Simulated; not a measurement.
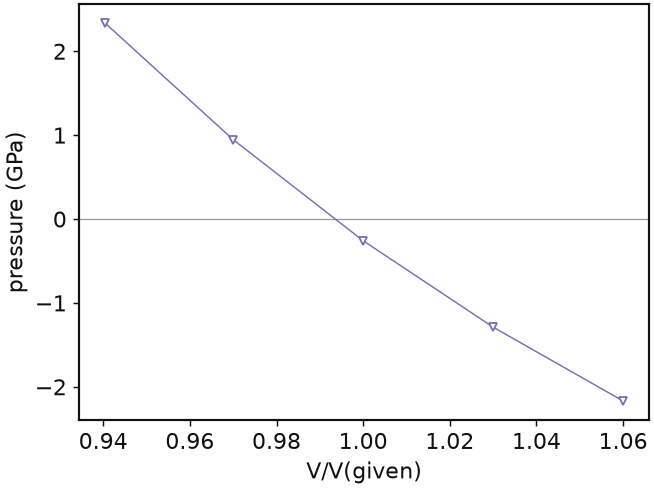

The picture above shows the pressure against V/V(given).

Computed with an electronic-structure code: periodic Kohn-Sham DFT of a crystal at fixed atoms, scaled to the stated factor times the given cell; pressure positive in compression, energy less spherical unpolarised free atoms. Level: r2SCAN.

Question: For which of these solids was it computed?
A. BeSe, F-43m (No. 216), 17.3 Å³/atom
B. SrTe, Pm-3m (No. 221), 34.2 Å³/atom
C. Sr, Fm-3m (No. 225), 55.8 Å³/atom

Answer: B, SrTe: pressure from −2.166 GPa to 2.335 GPa. The others give: BeSe, pressure from −3.085 GPa to 3.254 GPa; Sr, pressure from −0.347 GPa to 0.794 GPa.

For Sr, limits of the calculation: small gap, it may come from the mesh.

For SrTe, limits of the calculation: no spin-orbit coupling on heavy atoms.

Time and hardware: 15 timed runs behind this took 3.6 to 13 s of wall time each (median 8.3 s), on one thread (processor not recorded). The program was a development build.
